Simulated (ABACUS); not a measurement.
**MgO$_{2}$: geometry relaxation (part 1 of 4)**

- system: MgO$_{2}$ (Pa-3, 12 atoms in the cell)
- method: Kohn-Sham DFT of a periodic cell, PBE, PseudoDojo NC SR 0.4.1 PBE standard, no spin polarisation (ABACUS 3.10.1)

The structure derives from a Materials Project entry. It belongs to a series of runs on one base structure; here: strain_along_c = 0.

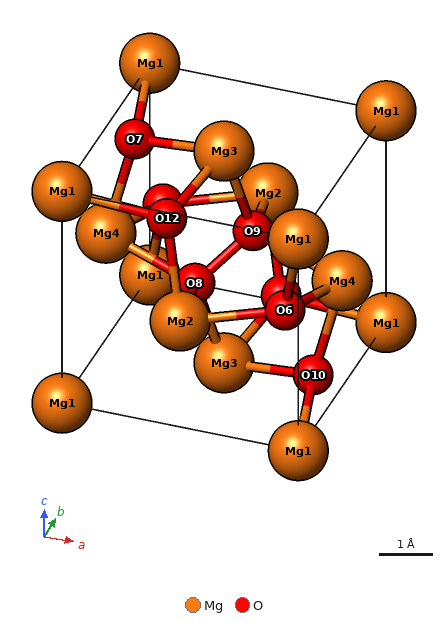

Fig. 1: The input geometry (ball-and-stick view of the cell of the calculation, seen at an oblique angle; atoms are numbered from 1 in the order of the input). An atom can appear more than once, as a periodic image.

### Results in brief

- outcome: converged
- space group (tolerance 0.01 Å): Pa-3 (205)
- electrons treated: 88
- free energy: −10066.2393 eV
- Fermi energy: 9.148 eV
- gap on the k-point mesh: 3.70 eV
- pressure: 6.65 GPa
- final volume: 112.58 Å³
- largest force (length of the vector) at the end: under 0.001 eV/Å
- final cell: a = 4.829 Å, b = 4.829 Å, c = 4.829 Å, α = 90.00°, β = 90.00°, γ = 90.00°
- hardware: 4 threads of AMD EPYC (Zen 5), 32 GiB of memory available, shared host
- wall time: 23 s (CPU time 91 s)
- peak memory: 0.56 GiB

### Remarks

Points of doubt noted for this run: home made orbitals. The cell is under a pressure of 6.6 GPa at this level, so it is not at its volume of zero pressure.

### Input file
```python
"""ABACUS run from a structure file: ASE reads it, the script writes STRU, KPT and INPUT."""
import re
import subprocess
from ase.io import read
from ase.units import Bohr

atoms = read("MgO2.cif")
atoms = atoms[(-atoms.numbers).argsort(kind="stable")]  # ABACUS lists atoms element by element
pseudo = {'Mg': 'Mg.upf', 'O': 'O.upf'}
orbital = {'Mg': 'Mg_confined-atom_8au_3s2p1d.orb', 'O': 'O_confined-atom_6au_2s2p1d.orb'}
magmoms = None
kmesh = [4, 4, 4]
params = {
    'suffix': 'MgO2',
    'calculation': 'relax',
    'basis_type': 'lcao',
    'pseudo_dir': './',
    'orbital_dir': './',
    'symmetry': 1,
    'dft_functional': 'pbe',
    'ecutwfc': 100,
    'pseudo_rcut': 7,
    'nspin': 1,
    'nbands': 53,
    'ks_solver': 'genelpa',
    'smearing_method': 'fd',
    'smearing_sigma': 0.00367493,
    'scf_thr': 1e-07,
    'scf_nmax': 100,
    'mixing_type': 'broyden',
    'mixing_beta': 0.7,
    'cal_force': 1,
    'cal_stress': 1,
    'out_mul': 1,
    'relax_nmax': 60,
    'force_thr_ev': 0.02,
    'relax_method': 'cg',
    'out_stru': 1,
}

symbols = atoms.get_chemical_symbols()
elements = list(dict.fromkeys(symbols))
lines = ["ATOMIC_SPECIES"] + [f"{e} {atoms.get_masses()[symbols.index(e)]:.4f} {pseudo[e]}" for e in elements]
if orbital:
    lines += ["", "NUMERICAL_ORBITAL"] + [orbital[e] for e in elements]
lines += ["", "LATTICE_CONSTANT", f"{1 / Bohr:.10f}", "", "LATTICE_VECTORS"]
lines += [" ".join(f"{x:.10f}" for x in v) for v in atoms.cell]
lines += ["", "ATOMIC_POSITIONS", "Direct"]
for e in elements:
    lines += ["", e, "0.0", str(symbols.count(e))]
    for i, p in enumerate(atoms.get_scaled_positions(wrap=False)):
        if symbols[i] == e:
            mag = "" if magmoms is None else " mag " + " ".join(str(x) for x in (magmoms[i] if isinstance(magmoms[i], list) else [magmoms[i]]))
            lines.append(" ".join(f"{x:.10f}" for x in p) + " 1 1 1" + mag)
open("STRU", "w").write("\n".join(lines) + "\n")
open("KPT", "w").write("K_POINTS\n0\nGamma\n%d %d %d 0 0 0\n" % tuple(kmesh))
open("INPUT", "w").write("INPUT_PARAMETERS\n" + "".join(f"{k:<20s}{v}\n" for k, v in params.items()))

done = subprocess.run(['mpirun', '-np', '4', 'abacus'])
if done.returncode:
    raise SystemExit(done.returncode)
log = open("OUT.MgO2/running_relax.log").read()
print("final energy (eV):", re.findall(r"FINAL_ETOT_IS (\S+)", log))
```

### File MgO2.cif
```
data_MgO2
_cell_length_a 4.82861247
_cell_length_b 4.82861247
_cell_length_c 4.82861247
_cell_angle_alpha 90.00000000
_cell_angle_beta 90.00000000
_cell_angle_gamma 90.00000000
_space_group_name_H-M_alt 'P1'
_space_group_name_Hall 'P 1'
_space_group_IT_number 1
loop_
_space_group_symop_operation_xyz
'x,y,z'
loop_
_atom_site_label
_atom_site_type_symbol
_atom_site_symmetry_multiplicity
_atom_site_Wyckoff_symbol
_atom_site_fract_x
_atom_site_fract_y
_atom_site_fract_z
_atom_site_occupancy
Mg1 Mg 1 a 0.0000000000 0.0000000000 0.0000000000 1
Mg2 Mg 1 a 0.5000000000 0.0000000000 0.5000000000 1
Mg3 Mg 1 a 0.5000000000 0.5000000000 0.0000000000 1
Mg4 Mg 1 a 0.0000000000 0.5000000000 0.5000000000 1
O1 O 1 a 0.5894244400 0.9105755600 0.0894244400 1
O2 O 1 a 0.9105755600 0.0894244400 0.5894244400 1
O3 O 1 a 0.0894244400 0.5894244400 0.9105755600 1
O4 O 1 a 0.4105755600 0.4105755600 0.4105755600 1
O5 O 1 a 0.5894244400 0.5894244400 0.5894244400 1
O6 O 1 a 0.9105755600 0.4105755600 0.0894244400 1
O7 O 1 a 0.0894244400 0.9105755600 0.4105755600 1
O8 O 1 a 0.4105755600 0.0894244400 0.9105755600 1
```

### File INPUT
```
INPUT_PARAMETERS
suffix              MgO2
calculation         relax
basis_type          lcao
pseudo_dir          ./
orbital_dir         ./
symmetry            1
dft_functional      pbe
ecutwfc             100
pseudo_rcut         7
nspin               1
nbands              53
ks_solver           genelpa
smearing_method     fd
smearing_sigma      0.00367493
scf_thr             1e-07
scf_nmax            100
mixing_type         broyden
mixing_beta         0.7
cal_force           1
cal_stress          1
out_mul             1
relax_nmax          60
force_thr_ev        0.02
relax_method        cg
out_stru            1
```

### File STRU
```
ATOMIC_SPECIES
Mg 24.3050 Mg.upf
O 15.9990 O.upf

NUMERICAL_ORBITAL
Mg_confined-atom_8au_3s2p1d.orb
O_confined-atom_6au_2s2p1d.orb

LATTICE_CONSTANT
1.8897261258

LATTICE_VECTORS
4.8286124700 0.0000000000 0.0000000000
0.0000000000 4.8286124700 0.0000000000
0.0000000000 0.0000000000 4.8286124700

ATOMIC_POSITIONS
Direct

Mg
0.0
4
0.0000000000 0.0000000000 0.0000000000 1 1 1
0.5000000000 0.0000000000 0.5000000000 1 1 1
0.5000000000 0.5000000000 0.0000000000 1 1 1
0.0000000000 0.5000000000 0.5000000000 1 1 1

O
0.0
8
0.5894244400 0.9105755600 0.0894244400 1 1 1
0.9105755600 0.0894244400 0.5894244400 1 1 1
0.0894244400 0.5894244400 0.9105755600 1 1 1
0.4105755600 0.4105755600 0.4105755600 1 1 1
0.5894244400 0.5894244400 0.5894244400 1 1 1
0.9105755600 0.4105755600 0.0894244400 1 1 1
0.0894244400 0.9105755600 0.4105755600 1 1 1
0.4105755600 0.0894244400 0.9105755600 1 1 1
```

### File KPT
```
K_POINTS
0
Gamma
4 4 4 0 0 0
```

Launched with:
```bash
OMP_NUM_THREADS=1 python run_abacus.py > log
```

### Log
```
ABACUS v3.10.1

               Atomic-orbital Based Ab-initio Computation at UStc

 ------------------------------------------------------------------------------------

 READING GENERAL INFORMATION
                           global_out_dir = OUT.MgO2/
                           global_in_card = INPUT
                               pseudo_dir = ./
                              orbital_dir = ./
                                    DSIZE = 4
                                    GSIZE = 1

 READING UNITCELL INFORMATION
                                    ntype = 2
                  lattice constant (Bohr) = 1.88973
              lattice constant (Angstrom) = 1

 READING ATOM TYPE 1
                               atom label = Mg
                      L=0, number of zeta = 3
                      L=1, number of zeta = 2
                      L=2, number of zeta = 1
             number of atom for this type = 4

 READING ATOM TYPE 2
                               atom label = O
                      L=0, number of zeta = 2
                      L=1, number of zeta = 2
                      L=2, number of zeta = 1
             number of atom for this type = 8

                        TOTAL ATOM NUMBER = 12
DIRECT COORDINATES
    atom                   x                   y                   z     mag                  vx                  vy                  vz
taud_Mg1            0.0000000000        0.0000000000        0.0000000000  0.0000        0.0000000000        0.0000000000        0.0000000000
taud_Mg2            0.5000000000        0.0000000000        0.5000000000  0.0000        0.0000000000        0.0000000000        0.0000000000
taud_Mg3            0.5000000000        0.5000000000        0.0000000000  0.0000        0.0000000000        0.0000000000        0.0000000000
taud_Mg4            0.0000000000        0.5000000000        0.5000000000  0.0000        0.0000000000        0.0000000000        0.0000000000
taud_O1            0.5894244400        0.9105755600        0.0894244400  0.0000        0.0000000000        0.0000000000        0.0000000000
taud_O2            0.9105755600        0.0894244400        0.5894244400  0.0000        0.0000000000        0.0000000000        0.0000000000
taud_O3            0.0894244400        0.5894244400        0.9105755600  0.0000        0.0000000000        0.0000000000        0.0000000000
taud_O4            0.4105755600        0.4105755600        0.4105755600  0.0000        0.0000000000        0.0000000000        0.0000000000
taud_O5            0.5894244400        0.5894244400        0.5894244400  0.0000        0.0000000000        0.0000000000        0.0000000000
taud_O6            0.9105755600        0.4105755600        0.0894244400  0.0000        0.0000000000        0.0000000000        0.0000000000
taud_O7            0.0894244400        0.9105755600        0.4105755600  0.0000        0.0000000000        0.0000000000        0.0000000000
taud_O8            0.4105755600        0.0894244400        0.9105755600  0.0000        0.0000000000        0.0000000000        0.0000000000

                          Volume (Bohr^3) = 759.738
                             Volume (A^3) = 112.581

 Lattice vectors: (Cartesian coordinate: in unit of a_0)
             +4.82861                  +0                  +0
                   +0            +4.82861                  +0
                   +0                  +0            +4.82861
 Reciprocal vectors: (Cartesian coordinate: in unit of 2 pi/a_0)
            +0.207099                  -0                  +0
                   -0           +0.207099                  -0
                   +0                  -0           +0.207099
 The esolver type has been set to : ksdft_lcao

                PAO radial cut off (Bohr) = 7

 Read in pseudopotential file is Mg.upf
                     pseudopotential type = NC
          exchange-correlation functional = PBE
                 nonlocal core correction = 0
                        valence electrons = 10
                                     lmax = 1
                           number of zeta = 3
                     number of projectors = 4
                           L of projector = 0
                           L of projector = 0
                           L of projector = 1
                           L of projector = 1
                PAO radial cut off (Bohr) = 7

 Read in pseudopotential file is O.upf
                     pseudopotential type = NC
          exchange-correlation functional = PBE
                 nonlocal core correction = 1
                        valence electrons = 6
                                     lmax = 2
                           number of zeta = 2
                     number of projectors = 5
                           L of projector = 0
                           L of projector = 0
                           L of projector = 1
                           L of projector = 1
                           L of projector = 2
     initial pseudo atomic orbital number = 52

 SETUP THE ELECTRONS NUMBER
            electron number of element Mg = 10
      total electron number of element Mg = 40
             electron number of element O = 6
       total electron number of element O = 48
            AUTOSET number of electrons:  = 88
                           occupied bands = 44
                                   NLOCAL = 160
                                   NBANDS = 53
                                   NBANDS = 53
                                   NLOCAL = 160

%%%%%%%%%%%%%%%%%%%%%%%%%%%%%%%%%%%%%%%%%%%%%%%%%%%%%%%%%%%%%%%%%%%%%%%%%%%%%%%%%%%%%%%%%%%%%%%%%%%%%%%%%%
 Warning: the number of valence electrons in pseudopotential > 2 for Mg: [Ne] 3s2
 Pseudopotentials with additional electrons can yield (more) accurate outcomes, but may be less efficient.
 If you're confident that your chosen pseudopotential is appropriate, you can safely ignore this warning.
%%%%%%%%%%%%%%%%%%%%%%%%%%%%%%%%%%%%%%%%%%%%%%%%%%%%%%%%%%%%%%%%%%%%%%%%%%%%%%%%%%%%%%%%%%%%%%%%%%%%%%%%%%

 SETUP THE PLANE WAVE BASIS
 energy cutoff for charge/potential (unit:Ry) = 400
            fft grid for charge/potential = [ 60, 60, 60 ]
                        fft grid division = [ 3, 3, 3 ]
        big fft grid for charge/potential = [ 20, 20, 20 ]
                                     nbxx = 2000
                                     nrxx = 54000

 SETUP PLANE WAVES FOR CHARGE/POTENTIAL
                    number of plane waves = 102399
                         number of sticks = 2637

 PARALLEL PW FOR CHARGE/POTENTIAL
     PROC   COLUMNS(POT)             PW
        1            659          25599
        2            659          25601
        3            659          25599
        4            660          25600
 --------------- sum -------------------
        4           2637         102399
                            number of |g| = 699
                                  max |g| = 36.1562
                                  min |g| = 0.0428899

----------- Double Check Mixing Parameters Begin ------------
mixing_type: broyden
mixing_beta: 0.7
mixing_gg0: 1
mixing_gg0_min: 0.1
mixing_ndim: 8
----------- Double Check Mixing Parameters End ------------

 LATTICE VECTORS: (CARTESIAN COORDINATE: IN UNIT OF A0)
             +4.82861                  +0                  +0
                   +0            +4.82861                  +0
                   +0                  +0            +4.82861
                       right hand lattice = 1
                                   NORM_A = 4.82861
                                   NORM_B = 4.82861
                                   NORM_C = 4.82861
                           ALPHA (DEGREE) = 90
                           BETA  (DEGREE) = 90
                           GAMMA (DEGREE) = 90

 The lattice vectors have been changed (STRU_SIMPLE.cif)

(for optimal symmetric configuration:)
                             BRAVAIS TYPE = 1
                     BRAVAIS LATTICE NAME = 01. Cubic P (simple)
                                    ibrav = 1
                                    IBRAV = 1
                                  BRAVAIS = SIMPLE CUBIC
                       LATTICE CONSTANT A = 4.82861
Original cell was already a primitive cell.
                        ROTATION MATRICES = 48
              PURE POINT GROUP OPERATIONS = 6
                   SPACE GROUP OPERATIONS = 24
                                       C2 = 0
                                       C3 = 2
                                       C4 = 0
                                       C6 = 0
                                       S1 = 0
                                       S3 = 0
                                       S4 = 0
                                       S6 = 2
                              POINT GROUP = S_6
                                       C2 = 3
                                       C3 = 8
                                       C4 = 0
                                       C6 = 0
                                       S1 = 3
                                       S3 = 0
                                       S4 = 0
                                       S6 = 8
               POINT GROUP IN SPACE GROUP = T_h

 SETUP K-POINTS
                                    nspin = 1
                   Input type of k points = Monkhorst-Pack(Gamma)
                                   nkstot = 64
                       right hand lattice = 1
(for reciprocal lattice: )
                             BRAVAIS TYPE = 1
                     BRAVAIS LATTICE NAME = 01. Cubic P (simple)
                                    ibrav = 1
                       right hand lattice = 1
(for k-lattice: )
                             BRAVAIS TYPE = 1
                     BRAVAIS LATTICE NAME = 01. Cubic P (simple)
                                    ibrav = 1
                       right hand lattice = 1
                        ROTATION MATRICES = 48
                               nkstot_ibz = 11
K-POINTS REDUCTION ACCORDING TO SYMMETRY
     IBZ    DIRECT_X    DIRECT_Y    DIRECT_Z  WEIGHT  ibz2bz
       1  0.00000000  0.00000000  0.00000000  0.0156       0
       2  0.25000000  0.00000000  0.00000000  0.0938       1
       3  0.50000000  0.00000000  0.00000000  0.0469       2
       4  0.25000000  0.25000000  0.00000000  0.1875       5
       5  0.50000000  0.25000000  0.00000000  0.0938       6
       6  0.25000000  0.50000000  0.00000000  0.0938       9
       7  0.50000000  0.50000000  0.00000000  0.0469      10
       8  0.25000000  0.25000000  0.25000000  0.1250      21
       9  0.50000000  0.25000000  0.25000000  0.1875      22
      10  0.50000000  0.50000000  0.25000000  0.0938      26
      11  0.50000000  0.50000000  0.50000000  0.0156      42

                               nkstot now = 11
[... K-POINTS DIRECT COORDINATES: 11 rows ...]

           k-point number in this process = 11
       minimum distributed K point number = 11
[... stars of the k points ...]

[... K-POINTS CARTESIAN COORDINATES: 11 rows ...]

[... K-POINTS DIRECT COORDINATES: 11 rows ...]

 SETUP PLANE WAVES FOR WAVE FUNCTIONS
     energy cutoff for wavefunc (unit:Ry) = 100
              fft grid for wave functions = [ 60, 60, 60 ]
                    number of plane waves = 15275
                         number of sticks = 749

 PARALLEL PW FOR WAVE FUNCTIONS
     PROC   COLUMNS(POT)             PW
        1            187           3819
        2            188           3820
        3            187           3817
        4            187           3819
 --------------- sum -------------------
        4            749          15275

 SET NONLOCAL PSEUDOPOTENTIAL PROJECTORS
 SET NONLOCAL PSEUDOPOTENTIAL PROJECTORS
 max number of nonlocal projetors among all species is 5

 -------------------------------------------
 STEP OF RELAXATION : 1
 -------------------------------------------

 SETUP SEARCHING RADIUS FOR PROGRAM TO SEARCH ADJACENT ATOMS
                  longest orb rcut (Bohr) = 8
   longest nonlocal projector rcut (Bohr) = 1.58
                     search radius (Bohr) = 19.2
              searching radius is (Bohr)) = 19.2
         searching radius unit is (Bohr)) = 1.89
                         PeriodicBoundary = 1
                        Radius(unit:lat0) = 10.1
                                   glayer = [ 4, 4, 4 ]
                             glayer_minus = [ 3, 3, 3 ]

Find the coordinate range of the input atom(unit:lat0).
                                  min_tau = [ -14.5, -14.5, -14.5 ]
                                  max_tau = [ 18.9, 18.9, 18.9 ]
                                BoxNumber = [ 7, 7, 7 ]

 SETUP EXTENDED REAL SPACE GRID FOR GRID INTEGRATION
                          real space grid = [ 60, 60, 60 ]
                 big cell numbers in grid = [ 20, 20, 20 ]
             meshcell numbers in big cell = [ 3, 3, 3 ]
                        extended fft grid = [ 18, 18, 18 ]
                dimension of extened grid = [ 57, 57, 57 ]
                            UnitCellTotal = 27
              Atom number in sub-FFT-grid = 12
    Local orbitals number in sub-FFT-grid = 160
                                ParaV.nnr = 110592
                                 init_chg = atomic
```
